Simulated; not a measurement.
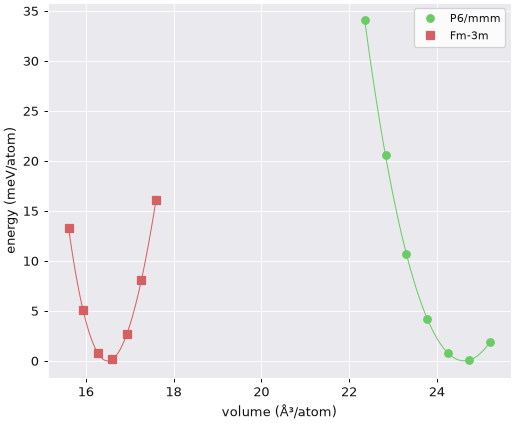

Plotted: energy against volume, with one curve for each structure, for Al. Each energy curve has its own zero, so the curves don't rank the structures.

Method: plane-wave DFT, no spin polarisation; energies at scaled volumes of the given cell, shape and fractions fixed, counted from the fit's minimum, third-order Birch-Murnaghan fit. Level: PBE.

- occupations: Fermi–Dirac
- smearing width: 0.05 eV

Settings that differ: P6/mmm: density cutoff 1680 eV, wave cutoff 420 eV, k mesh 7×7×10, potentials built-in PAW; Fm-3m: density cutoff 4080 eV, wave cutoff 408 eV, k mesh 11×11×11, potentials SSSP-precision-PAW.

Give the values behind the plot as a table.

P6/mmm:
```
volume (Å³/atom)  energy (meV/atom)
           22.36              34.11
           22.83              20.55
           23.31              10.68
           23.78               4.19
           24.26               0.77
           24.74               0.08
           25.21               1.86
```

Fm-3m:
```
volume (Å³/atom)  energy (meV/atom)
           15.61              13.30
           15.94               5.06
           16.27               0.81
           16.60               0.15
           16.93               2.70
           17.27               8.11
           17.60              16.08
```

Keep in mind: the atomic fractions, and in a volume scan the shape, are frozen while scaling, which makes layered, chain and framework solids too stiff.

Timing: of two timed runs behind this (PBE equation of state), the shorter took 3 s of wall time and the longer 5.8 s, on 1 to 2 threads of Arm Neoverse V1 or Intel Xeon at 2.3 GHz. The hosts were shared, so the times are rough. The program was a development build.
